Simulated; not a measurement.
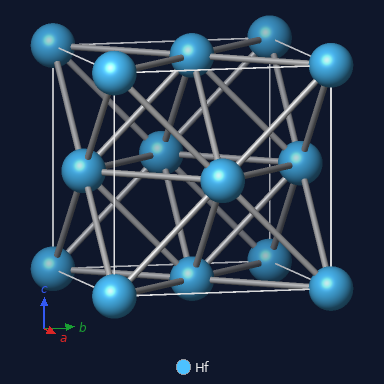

System: Hf, space group Fm-3m (No. 225). The picture shows the conventional cell.

Structure:
```yaml
crystal:
  lattice:
    - [0.00000, 2.22000, 2.22000]
    - [2.22000, 0.00000, 2.22000]
    - [2.22000, 2.22000, 0.00000]
  atoms:
    - { symbol: Hf, position: [0.00000, 0.00000, 0.00000] }
```

Calculation: plane-wave DFT, no spin polarisation; energies at scaled volumes of the given cell, shape and fractions fixed, counted from the fit's minimum, third-order Birch-Murnaghan fit. Level: LDA.

- k mesh: 10×10×10
- occupations: Fermi–Dirac
- smearing width: 0.05 eV
- potentials: built-in PAW
- wave cutoff: 420 eV
- density cutoff: 1680 eV

What does the calculation give for the energy and pressure against volume? The volume takes the values 20.57, 21.01, 21.44, 21.88, 22.32, 22.76, 23.20 Å³/atom.

A third-order Birch–Murnaghan fit gives V0 = 20.77 Å³/atom, B0 = 121 GPa and B′ = 3.7. The energy rises from 0.70 meV/atom at volume 20.57 Å³/atom to 89.90 meV/atom at 23.20 Å³/atom. The pressure falls from 1.14 GPa at volume 20.57 Å³/atom to −10.86 GPa at 23.20 Å³/atom, and changes sign near 20.77 Å³/atom.

```json
{"volume (Å³/atom)": "20.57", "energy (meV/atom)": "0.70", "pressure (GPa)": "1.14"}
{"volume (Å³/atom)": "21.01", "energy (meV/atom)": "1.05", "pressure (GPa)": "-1.37"}
{"volume (Å³/atom)": "21.44", "energy (meV/atom)": "7.96", "pressure (GPa)": "-3.65"}
{"volume (Å³/atom)": "21.88", "energy (meV/atom)": "20.83", "pressure (GPa)": "-5.74"}
{"volume (Å³/atom)": "22.32", "energy (meV/atom)": "39.12", "pressure (GPa)": "-7.62"}
{"volume (Å³/atom)": "22.76", "energy (meV/atom)": "62.31", "pressure (GPa)": "-9.32"}
{"volume (Å³/atom)": "23.20", "energy (meV/atom)": "89.90", "pressure (GPa)": "-10.86"}
```

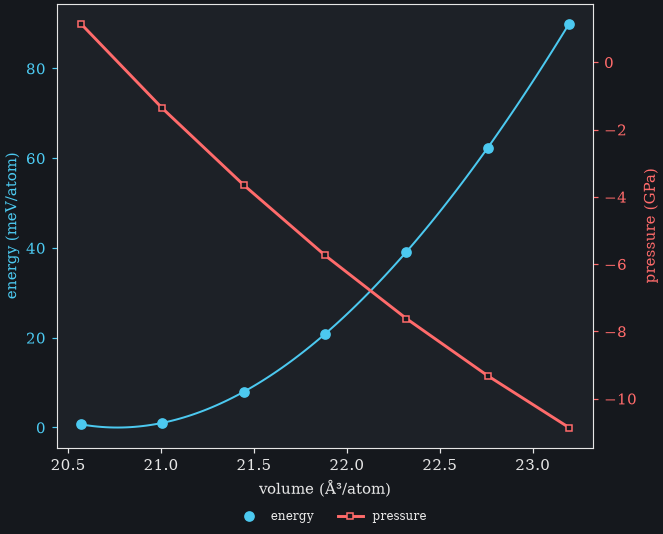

Time and hardware: a run of the LDA equation of state behind this needed 9.1 s of wall time on 2 threads of Arm Neoverse N1. The host was shared with other jobs. The program was a development build.
